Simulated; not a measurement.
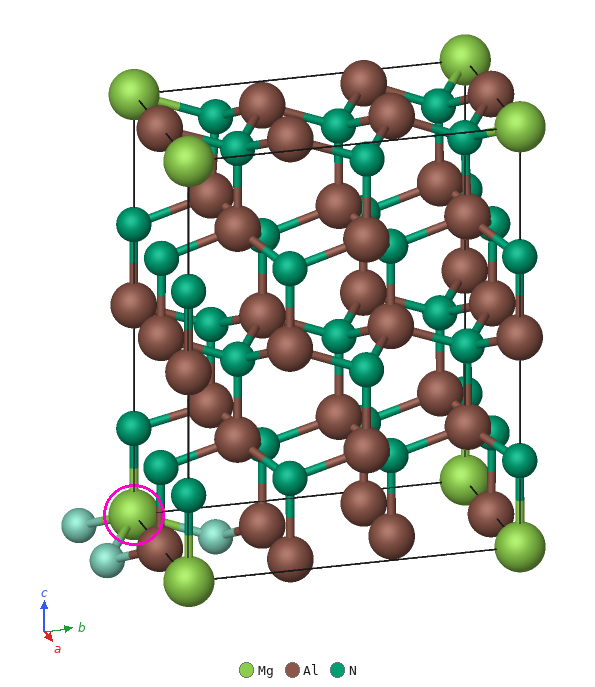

The crystal in a ball-and-stick representation, seen slightly off an axis. Atoms at the boundary of the cell (the run's own, in a reduced setting) (the box) are drawn once for each face, edge or corner they touch. The neighbours of the ringed atom that lie outside the box are added in fainter colours.

Size of the cell: a = 6.22 Å, b = 8.23 Å, c = 9.96 Å, α = 90.00°, β = 90.00°, γ = 100.89°.

The bonds drawn are Al–N up to 2.38 Å, Mg–N up to 2.76 Å (cut-off distances).

The composition is MgAl$_{23}$N$_{24}$.

Question: Which atoms are bonded to Al?

Answer: Four N in a tetrahedral arrangement at about 1.8 to 1.9 Å.

Question: What sits at the ringed site, and what is around it?

Answer: It is the only magnesium atom in the cell, bonded to four N in a tetrahedral arrangement at about 2.0 Å.

Question: Describe the bonded network.

Answer: The bonds build a three-dimensional framework.

The initial geometry was a structure as deposited in the Crystallography Open Database, repeated into a supercell with a point defect put in. The atoms were relaxed in a fixed cell with DFT, PBE, plane-wave PAW, scalar-relativistic, frozen cores.

At this level of theory the cell isn't at rest (compressed, at 4 GPa), so its distances can differ from those at equilibrium, the more so the softer the solid.

Time and hardware: the run behind this (48 atoms in its input) took 94 s on 4 threads of Intel Xeon 6975P-C (Granite Rapids), with a peak memory of 2.5 GiB. Launch command: `dft run input.yaml --threads 4 --pin off --max-ram 8192MiB --backend cpu --events-out ev --progress --plain --runs-dir out`. The host was shared, so the time is rough. The program was a development build.
